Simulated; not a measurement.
System Te₂W (space group P-6m2, No. 187); source of the atomic positions: coordinates from a relaxation with DFT PBE+D3(BJ), scalar-relativistic, plane waves, PAW.

```yaml
crystal:
  lattice:
    - [3.50926, 0.00000, 0.00000]
    - [-1.75463, 3.03911, 0.00000]
    - [0.00000, 0.00000, 17.35036]
  atoms:
    - { symbol: Te, position: [0.33333, 0.66667, 0.89485] }
    - { symbol: Te, position: [0.33333, 0.66667, 0.10515] }
    - { symbol: W, position: [0.00000, 0.00000, 0.00000] }
```

Bonds are taken as Te–W below 3.1 Å; no other contact counts. Simplification: prune 0- and 1-connected atoms, fold 2-connected ones into links.

What net does this leave?

The result is a binodal (3,6)-connected, two-periodic (layers) net: Te is a 3-connected node; W is a 6-connected node, in the ratio 2:1. It is the net of the trigonal-prismatic layers of 2H-MoS2. The layers lie parallel to (001).

```tsv
node	links	point symbol	coordination sequence
Te	3	4^3	3 13 9 24
W	6	4^3.6^12	6 6 18 12
```

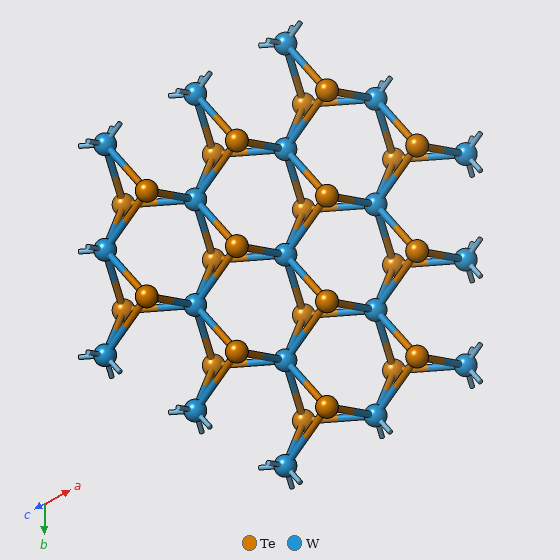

Nodes are coloured by element. One layer is drawn. Edges to nodes outside the piece are drawn as stubs.

Cost: a run of the PBE+D3(BJ) cell relaxation behind this (3 atoms in its input) took 69 s of wall time on one thread of Intel Xeon Platinum 8375C (Ice Lake). Launch command: `dft run input.yaml --threads 1 --pin off --max-ram 2560MiB --backend cpu --events-out ev --progress --plain --runs-dir out`. The host was shared with other jobs. The program was a development build.
